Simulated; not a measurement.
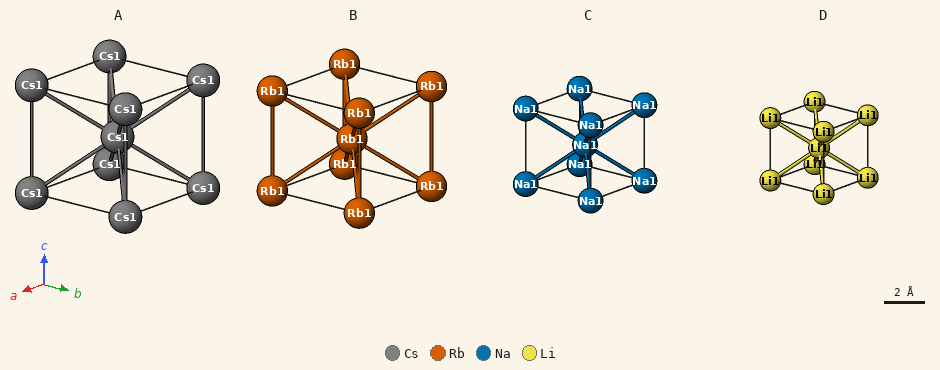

One structure type (space group I4/mmm for the parent) with different elements on its sites, each relaxed in cell and atoms to zero pressure (within 0.1 GPa). The picture is a ball-and-stick view of the conventional cell (2 times the calculation's cell), seen from a free direction. Lengths and directions refer to the drawn axes.

Computed with an electronic-structure code, DFT PBEsol, scalar-relativistic, plane waves, PAW. Set-up: plane-wave cutoff 420 eV; occupations gaussian; smearing width 0.1 eV; no spin polarisation. The k-mesh is chosen for each cell (10×10×10, 12×12×12, 14×14×14, 18×18×18).

Give the formulas, and rank the crystals by volume per atom, smallest first.

D = Li (20.3 Å³), C = Na (36.4 Å³), B = Rb (86.7 Å³), A = Cs (108.5 Å³).

Cost: 4 of the runs behind this (PBEsol cell relaxation) took 3.6 to 32 s of wall time each, on one thread of Arm Neoverse N1 (where recorded). Some hosts were shared with other jobs. The program was a development build.
